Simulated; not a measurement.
Au₂S: several calculations on one system

### Relaxation

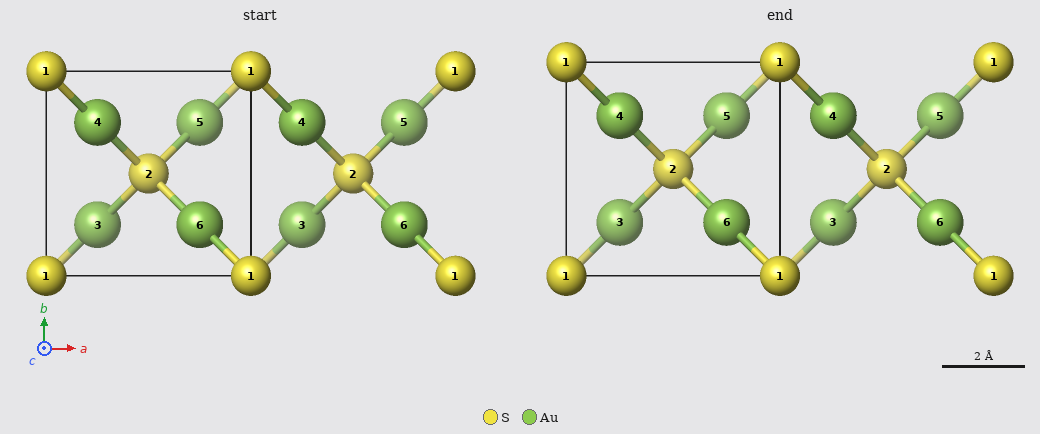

The structure of crystalline Au$_{2}$S (set up in Pn-3m) (coarse preliminary run) before (left) and after (right) a relaxation, at one scale.

The picture is a ball-and-stick view of the cell of the calculation, repeated 2 × 1 × 1 with one cell outlined, seen along the c axis.

Computed with an electronic-structure code, DFT PBEsol, scalar-relativistic, plane waves, PAW.

The input:
```yaml
crystal:
  lattice:
    - [5.02057, 0.0, 0.0]
    - [0.0, 5.02057, 0.0]
    - [0.0, 0.0, 5.02057]
  atoms:
    - { symbol: S, position: [0.0, 0.0, 0.0] }
    - { symbol: S, position: [0.5, 0.5, 0.5] }
    - { symbol: Au, position: [0.25, 0.25, 0.25] }
    - { symbol: Au, position: [0.25, 0.75, 0.75] }
    - { symbol: Au, position: [0.75, 0.75, 0.25] }
    - { symbol: Au, position: [0.75, 0.25, 0.75] }
basis:
  ecutwfc: 420
kpoints:
  mp_grid: { grid: [4, 4, 4] }
hamiltonian:
  xc: pbesol
scf:
  occupations: { method: gaussian, width: 0.1 }
output:
  forces: true
  stress: true
  eigenvalues: true
relax:
  adjacent_minimum: "off"
  f_tol: 0.05
  max_steps: 80
  cell: { stress_tol: 0.5 }
```

Run as
```bash
dft run input.yaml --threads 1 --pin off --max-ram 2560MiB --backend cpu --events-out ev --progress --plain --runs-dir out
```

Q: Describe what moved and what it gained.

A: The atoms keep their places relative to the cell (all moves are under 0.005 Å). The drawn cell changes as follows: a = b = c 5.021 → 5.243 Å (+4.4 %); the volume changes by +13.9 %. Near-neighbour distances that change, for instance: S1–Au3 2.174 → 2.270 Å. The space group stays Pn-3m (No. 224). The energy falls by 0.678 eV per cell of the calculation in 1 accepted move (2 points after the start). All forces vanish by symmetry, so only the cell relaxes. Pressure: 14.43 GPa at the start and −0.23 GPa at the end. The SCF was repeated once at an unchanged geometry on a basis and grid sized afresh for the cell, which shifted the energy by 3.5 meV per cell of the calculation at most.

### Relaxation

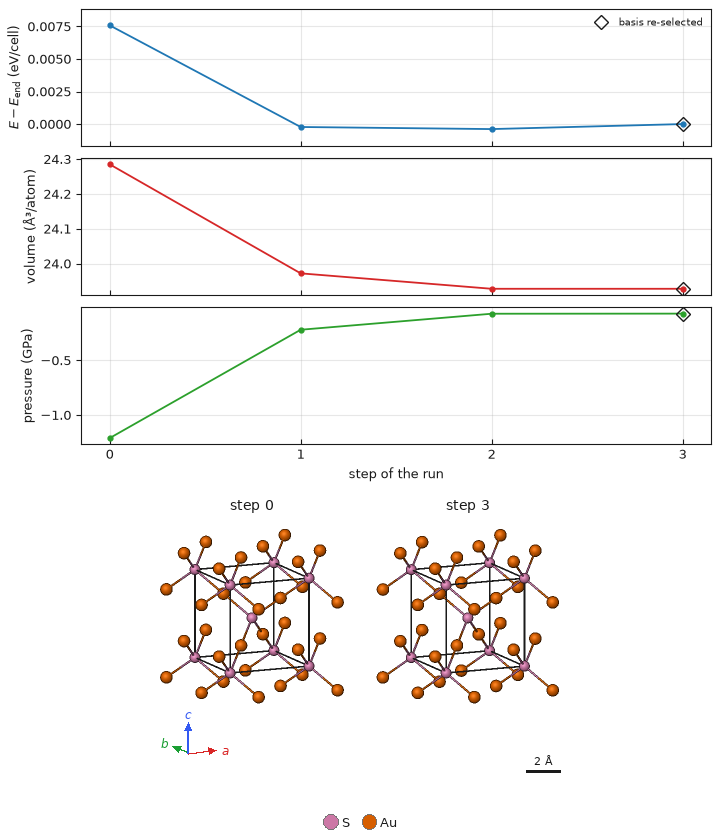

First and last geometry of a relaxation of crystalline Au₂S (set up in P4_2/nnm), with the history of the run. The picture is a ball-and-stick view of the cell of the calculation, reduced to other axes, seen slightly off an axis. Lengths and directions refer to the drawn axes.

Case: uniaxial strain along a of +3.0 %; b, c and atoms relaxed.

These are results of an electronic-structure code, DFT PBEsol, scalar-relativistic, plane waves, PAW, not measurements.

The input:
```yaml
crystal:
  lattice:
    - [5.3938951804, 0.0, 0.0]
    - [0.0, 5.1975155015, 0.0]
    - [0.0, 0.0, 5.1975155015]
  atoms:
    - { symbol: S, position: [0.0, 0.0, 0.0] }
    - { symbol: S, position: [0.5, 0.5, 0.5] }
    - { symbol: Au, position: [0.25, 0.25, 0.25] }
    - { symbol: Au, position: [0.25, 0.75, 0.75] }
    - { symbol: Au, position: [0.75, 0.75, 0.25] }
    - { symbol: Au, position: [0.75, 0.25, 0.75] }
basis:
  ecutwfc: 420
kpoints:
  mp_grid: { grid: [6, 6, 6] }
hamiltonian:
  xc: pbesol
scf:
  occupations: { method: gaussian, width: 0.02 }
output:
  forces: true
  stress: true
  eigenvalues: true
  write_density: true
  write_potential: true
  elf: true
  volumetric_format: npy
relax:
  adjacent_minimum: "off"
  f_tol: 0.008
  max_steps: 40
  cell: { stress_tol: 0.015, fix: [a, angles] }
```

Command:
```bash
dft run input.yaml --threads 1 --pin off --max-ram 2560MiB --backend cpu --events-out ev --progress --plain --runs-dir out
```

**What do the curves and the structures tell?**

It converged. No atom moves by more than 0.005 Å relative to the cell. The drawn cell changes as follows: a = b 5.198 → 5.159 Å (−0.7 %), c unchanged at 5.394 Å; the volume changes by −1.5 %. Near-neighbour distances that change, for instance: S1–Au3 2.279 → 2.268 Å. Over 2 accepted moves (3 points after the start) the energy falls by 7.6 meV per cell of the calculation. All forces vanish by symmetry, so only the cell relaxes. The pressure goes from −1.21 to −0.07 GPa. The SCF was repeated once at an unchanged geometry on a basis and grid sized afresh for the cell, which shifted the energy by 0.4 meV per cell of the calculation at most.

### A change

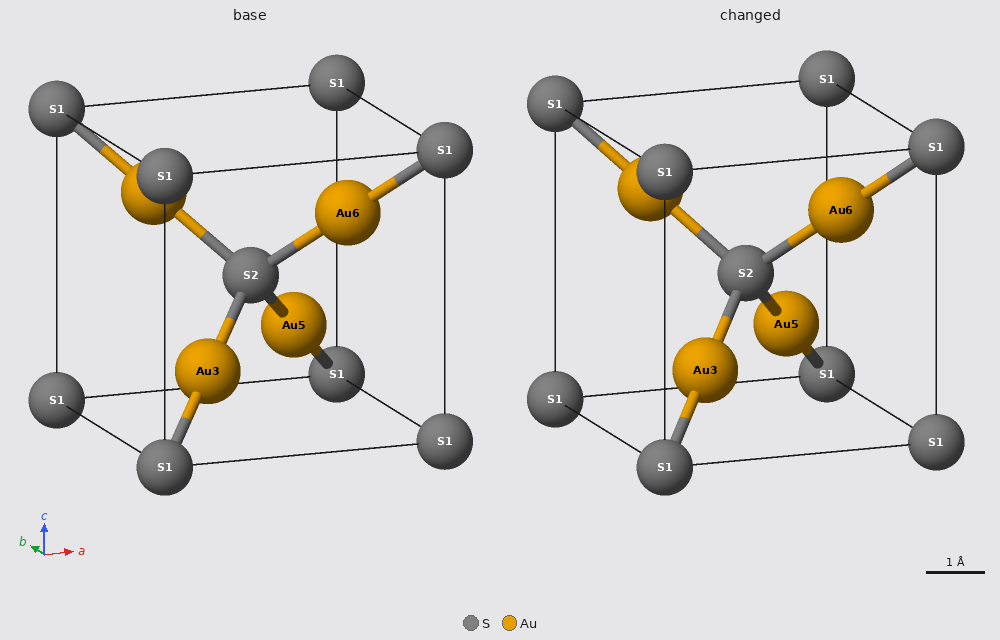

Left: solid Au$_{2}$S (set up in Pn-3m). Right: the same structure after one change, at the same scale. A ball-and-stick model of the cell of the calculation, seen slightly off an axis.

Method: DFT PBEsol, scalar-relativistic, plane waves, PAW. Set-up: plane-wave cutoff 420 eV; k-point mesh 6 × 6 × 6; occupations gaussian; smearing width 0.02 eV; no spin polarisation.

> What was changed?

Uniaxial strain along a, −3.0 %, is applied. The b and c axes and the atoms are relaxed.

> How do the computed properties respond?

The energy changes by less than 1 meV per atom. The drawn cell changes as follows: a 5.237 → 5.080 Å (−3.0 %), b = c 5.237 → 5.311 Å (+1.4 %); the volume changes by −0.2 %. The atoms keep their places relative to the cell (all moves are under 0.005 Å). The space group (tolerance 0.01 Å) goes from Pn-3m (No. 224) to P4_2/nnm (No. 134).

Wall time of the runs with 6 atoms in the input, where recorded: PBEsol single point, 6.2 s; PBEsol cell relaxation (3 runs), 12 to 58 s each. They ran on one thread of Arm Neoverse V2. This isn't a like-for-like benchmark. The hosts were shared, and the program was a development build.
